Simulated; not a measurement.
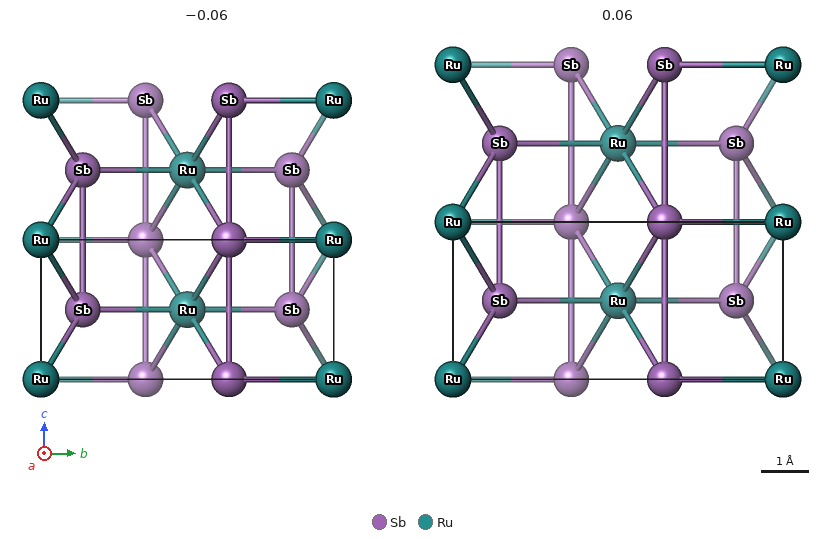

Crystalline Sb$_{2}$Ru (set up in Pnnm), under equal strain along all axes (cell held, atoms relaxed), with energies (extrapolated to zero smearing) counted from the relaxed crystal, which is the row at zero. The picture shows the first and the last member. The picture is a ball-and-stick view of the cell of the calculation, repeated 1 × 1 × 2 with one cell outlined, seen along the a axis.

Computed with an electronic-structure code: DFT PBEsol, scalar-relativistic, plane waves, PAW. Settings: plane-wave cutoff 420 eV; k-point mesh 6 × 6 × 12; occupations gaussian; smearing width 0.1 eV; no spin polarisation; atoms relaxed in a fixed cell; force threshold 0.008 eV/Å.

```
strain  energy (meV/atom)  a (Å)  b (Å)  c (Å)
 −0.06             358.92  5.600  6.264  2.985
 −0.04             147.11  5.719  6.398  3.049
 −0.02              33.94  5.838  6.531  3.112
   0.0               0.00  5.957  6.664  3.176
  0.02                  ?      ?      ?      ?
  0.04             107.52  6.196  6.931  3.303
  0.06             224.04  6.315  7.064  3.366
```

One row is withheld. What does the calculation give there?

A parabola through three neighbouring rows (0.0, 0.04, 0.06) gives, with Lagrange weights, (0.3333)(0.00) + (1.0000)(107.52) + (−0.3333)(224.04) = 32.85 meV/atom. The calculation gives 29.05 meV/atom (a = 6.077 Å, b = 6.797 Å, c = 3.239 Å). The estimate is 3.80 meV/atom too high. From the first member to the last: Sb–Sb 2.672 → 3.125 Å, Sb–Sb 2.985 → 3.366 Å, Ru–Sb 2.449 → 2.802 Å.

The whole series:

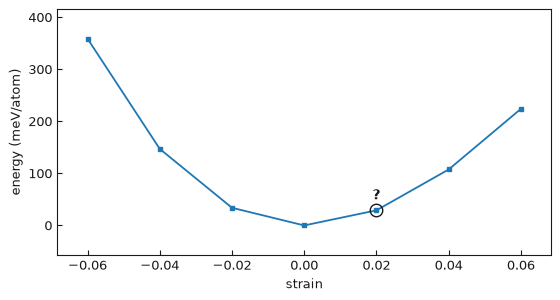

Whether another phase lies lower wasn't checked.

Wall time of the runs with 6 atoms in the input, where recorded: PBEsol single point, 43 s; PBEsol relaxation (6 runs), 2 to 4 min each. They ran on one thread of Arm Neoverse V2. Launch command: `dft run input.yaml --threads 1 --pin off --max-ram 2560MiB --backend cpu --events-out ev --progress --plain --runs-dir out`. Each time covers all that its run computed. The hosts were shared with other jobs. The program was a development build.
